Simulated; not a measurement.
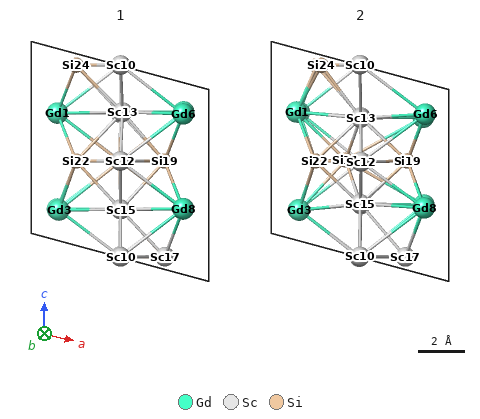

Two geometries of a defect cell of composition GdScSi, drawn at one scale. One is the start of a relaxation, the other its converged end. A ball-and-stick model of the cell of the calculation (origin shifted), seen along the b axis.

These are results of DFT PBE, scalar-relativistic, plane waves, PAW, not measurements. Settings: plane-wave cutoff 420 eV; k-point mesh 3 × 3 × 3; occupations gaussian; smearing width 0.05 eV; collinear spin; atoms relaxed in a fixed cell; force threshold 0.03 eV/Å; at most 40 steps.

**Which geometry has the lower energy?**

Structure 2 is the relaxed one. Atoms near the defect were shaken at random by about 0.03 Å in each direction, so part of the fall in energy undoes that. The energy falls by 1.180 eV per cell of the calculation in 6 geometry steps. The largest force component goes from 1.3 to 0.024 eV/Å. A Si atom moves most: 0.64 Å roughly along −a. By element the largest moves are Si 0.64 Å, Sc 0.39 Å, Gd 0.26 Å. The cell doesn't change. Some distances before and after: Si–Si 2.860 → 3.572 Å, Si–Si 2.911 → 3.506 Å, Gd–Si 3.478 → 3.981 Å, Gd–Si 3.485 → 3.021 Å. Bond angles that change, for instance: Sc–Si–Sc 179.1° → 152.7°, Sc–Si–Sc 176.6° → 151.9°, Gd–Si–Sc 115.1° → 132.4°. Cost: 14 min on 8 threads of Arm Neoverse V1, with other jobs on the host, peak memory 5.3 GiB.

Limits of the set-up: the periodic images lie only 8.4 Å apart, so the values are limited by the cell's size.
